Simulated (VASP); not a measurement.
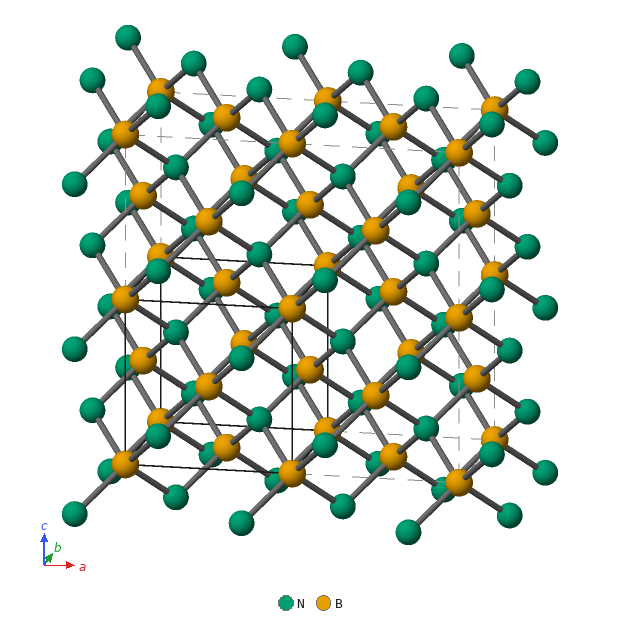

The compound is BN (space group F-43m, No. 216), taken as a cell listed in the Materials Project, as set up for an electronic-structure calculation.

Bonds are taken as B–N below 1.8 Å; no other contact counts. The graph is simplified in the usual way: terminal and isolated atoms are pruned, two-connected atoms become edges.

> What kind of net remains, and which atoms are its nodes?

A uninodal 4-connected, three-periodic net: N and B are 4-connected nodes.

> Name the underlying net.

It is the dia net, known from diamond, zinc blende and cristobalite.

> Is the net interpenetrated?

It is a single net, without interpenetration.

> How many nodes does the smallest cycle have?

Six.

Timing: the PBE single point behind this (2 atoms in its input) needed 5.3 s of wall time on one MPI rank of AMD EPYC 9R45 (Zen 5). The command was `mpirun -np 1 vasp_std > vasp.out`. The host was shared with other jobs, which can slow a run.
